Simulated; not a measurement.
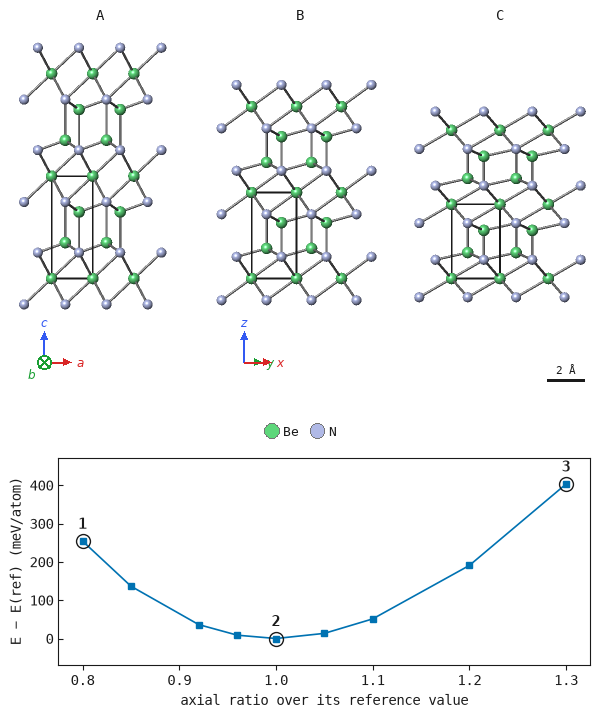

Energy scan for solid Be3N2 (P-3m1), in which the ratio of the cell's length along z to its lengths across, counted as 1 for the reference, is changed at fixed volume (a c/a path), with the atoms kept at their fractional coordinates. x, y and z are the Cartesian axes of the input. The frames are shuffled; the numbered points of the plot belong to them. The picture is a ball-and-stick view of the cell of the calculation, repeated 2 × 2 × 2 with one cell outlined, seen along the b axis.

Method: DFT PBEsol, scalar-relativistic, plane waves, PAW. Settings: plane-wave cutoff 420 eV; k-point mesh 12 × 12 × 6; occupations gaussian; smearing width 0.05 eV; no spin polarisation. Energies (free energies at the smearing named) are counted from the cell as listed in its source, which wasn't relaxed.

> Which frame belongs to which numbered point?

Point 1 is frame C (the relative ratio 0.80, 254 meV/atom); 2 is frame B (the relative ratio 1.00, 0 meV/atom); 3 is frame A (the relative ratio 1.30, 403 meV/atom). Of the computed points the lowest is at the relative ratio 1.00, 0 meV/atom. The end points stand at 254 meV/atom (0.80) and 403 meV/atom (1.30). The unrelaxed reference is under a pressure of −3.5 GPa. The distortion keeps the space group P-3m1. At the relative ratio 1.30 the cell of the drawing goes a 2.818 → 2.582 Å, b 2.818 → 2.582 Å, c 4.667 → 5.559 Å.

Run times: 9 of the runs behind this (PBEsol single point; inputs of 5 atoms) needed 1.2 to 1.3 s of wall time each (median 1.2 s), on one thread (processor not recorded). The program was a development build.
